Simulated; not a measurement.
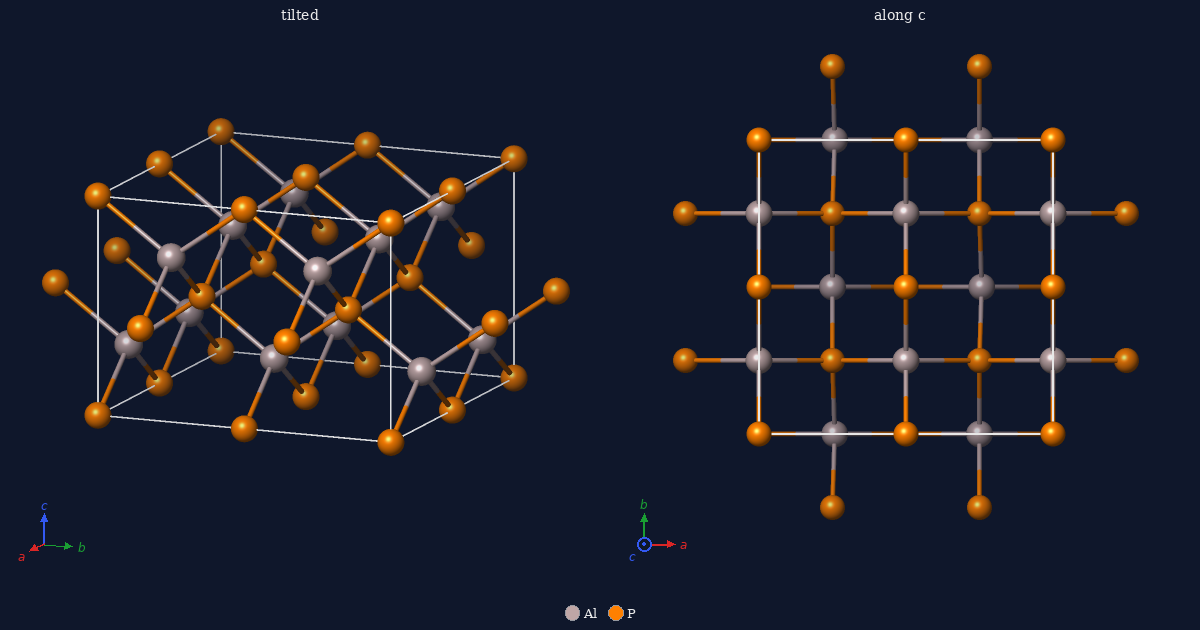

View slightly off an axis and along the c axis, drawn as a ball-and-stick model. The conventional unit cell is outlined; an atom on or near a face, edge or corner is repeated at each equivalent position. Some neighbours outside the box are added.

The composition is AlP.

Q: What are the neighbours of Al?

A: Each Al has four P in a tetrahedral arrangement.

Q: What is the coordination of P?

A: Each P has four Al in a tetrahedral arrangement.

Q: How far does the bonding extend?

A: The bonds build a three-dimensional framework.

Provenance: a structure as deposited in the Crystallography Open Database. The cell was then strained or its atoms displaced on purpose. A calculation with the program used it as input.

The PBE single point behind this (8 atoms in its input) took 21 s of wall time on one thread of Arm Neoverse V2, with a peak memory of 0.47 GiB. The host was shared, so the time is rough. The program was a development build.
